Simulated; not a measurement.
Zr2N

```yaml
crystal:
  lattice:
    - [5.41434, 0.00000, -3.30319]
    - [-5.41434, 0.00000, -3.30319]
    - [0.00000, 5.41434, 3.30319]
  atoms:
    - { symbol: Zr, position: [0.79655, 0.50000, 0.29655] }
    - { symbol: Zr, position: [0.29655, 0.00000, 0.29655] }
    - { symbol: Zr, position: [0.20345, 0.50000, 0.70345] }
    - { symbol: Zr, position: [0.70345, 0.00000, 0.70345] }
    - { symbol: Zr, position: [0.75000, 0.95345, 0.20345] }
    - { symbol: Zr, position: [0.25000, 0.45345, 0.20345] }
    - { symbol: Zr, position: [0.75000, 0.54655, 0.79655] }
    - { symbol: Zr, position: [0.25000, 0.04655, 0.79655] }
    - { symbol: N, position: [0.50000, 0.50000, 0.00000] }
    - { symbol: N, position: [0.00000, 0.00000, 0.00000] }
    - { symbol: N, position: [0.75000, 0.25000, 0.50000] }
    - { symbol: N, position: [0.25000, 0.75000, 0.50000] }
```

Space group P4₂/mnm; a cell that goes back to a database of computed crystals (as listed there, or changed since), not necessarily the ambient phase.

These are results of DFT r2SCAN, scalar-relativistic, plane waves, PAW, not measurements.

Core electrons are frozen (PAW), and the valence fields are smoothed inside the atomic spheres.

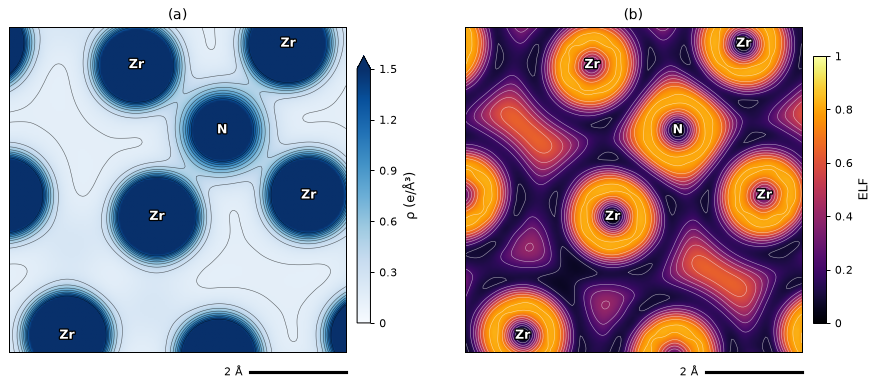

Figure 1. (a) valence pseudo-density; (b) ELF on the (010) plane of the calculation cell.

Question: What does the map show?

Answer: The section cuts through Zr and N sites. Zr–N (2.27 Å): ρ at the midpoint is about 0.47 e/Å³; the ELF peaks at about 0.80 in the valence shell of N, 0.7 Å from its nucleus, and drops to about 0.15 between the two atoms; no localised pair shows between them. Zr–Zr (3.12 Å): the density is about 0.16 e/Å³ at the midpoint; the ELF is about 0.10 at the midpoint; no shared electron pair shows on this line. Zr–Zr (3.21 Å): the density is about 0.16 e/Å³ at the midpoint; the ELF is about 0.15 at the midpoint (no shared electron pair shows on this line). Between the atoms the lowest density in this plane is 0.14 e/Å³. The features right at Zr lie inside the PAW spheres, where the map follows smoothed inner orbitals and isn't to be read closely.

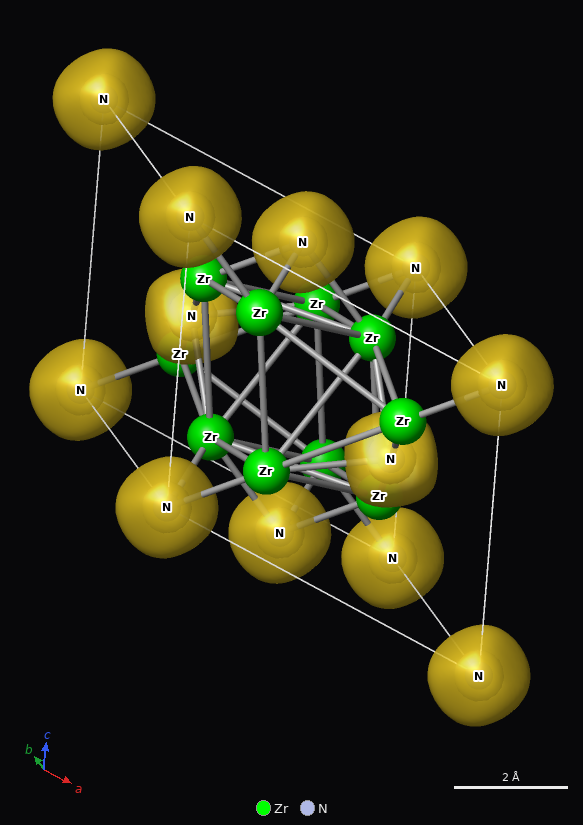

Figure 2. Isosurface of the ELF at 0.7 (yellow), seen slightly off an axis. Core shells and regions of very low density are left out. Sticks mark near contacts.

Question: Where are the electrons localised?

Answer: At this value the surface marks out four regions wrapped around N (the valence shell of each), counted in one cell of 12 atoms. Regions shared between cells count once.

Question: Does the calculation make it a metal, or give it a gap?

Answer: It is gapless in this calculation (a metal or semimetal).

Timing: the r2SCAN cell relaxation behind this (12 atoms in its input) took 4.4 min of wall time on 2 threads of Arm Neoverse V1, with a peak memory of 1.4 GiB. The command was `dft run input.yaml --threads 2 --pin off --max-ram 5120MiB --backend cpu --events-out ev --progress --plain --runs-dir out`. The host was shared, and the program was a development build.
